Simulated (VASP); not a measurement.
System: CdF₂, space group Fm-3m (No. 225).

Structure:
```
CELL_PARAMETERS angstrom
0.00000 2.74403 2.74403
2.74403 0.00000 2.74403
2.74403 2.74403 0.00000
ATOMIC_POSITIONS crystal
Cd 0.00000 0.00000 0.00000
F 0.25000 0.25000 0.25000
F 0.75000 0.75000 0.75000
```

Method: plane-wave DFT, no spin polarisation; elastic constants in Voigt order on the axes of the given cell (VASP 6.6.1). Level: PBE.

k mesh 10×10×10; occupations Gaussian; smearing width 0.03 eV; potentials VASP PAW PBE potentials, recommended; wave cutoff 600 eV; read at relaxed atoms.

The cell shown is the relaxed one, at which the result was read.

Predict the sound velocities against the direction of travel in the xy and xz planes, from the elastic constants and the density.

Along x the longitudinal wave runs at 5.19 km/s and the transverse ones at 1.69 and 1.69 km/s, the same along y and z; along x + y they run at 4.61, 2.92 and 1.69 km/s (density 6.04 g/cm³). Over all directions E runs from 49 to 131 GPa, a ratio of 2.7, a strong anisotropy. E is 131 GPa along x, y and z alike, and 49 GPa along the body diagonal x + y + z. The Hill averages are K = 94 GPa and G = 27 GPa; K/G = 3.45.

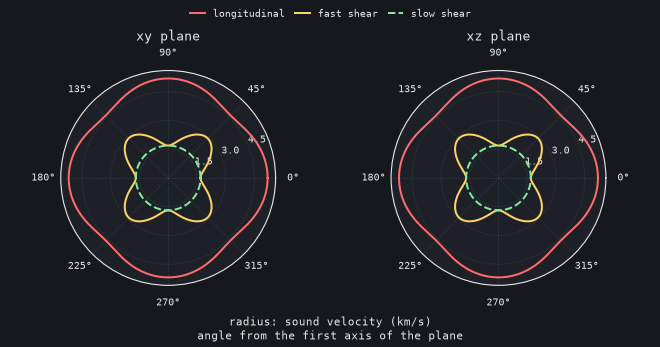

The PBE elastic-constant run behind this (3 atoms in its input) took 8.2 min of wall time on 2 MPI ranks of AMD EPYC 9R45 (Zen 5). Launch command: `mpirun -np 2 vasp_std > vasp.out`. The host was shared, so the time is rough.
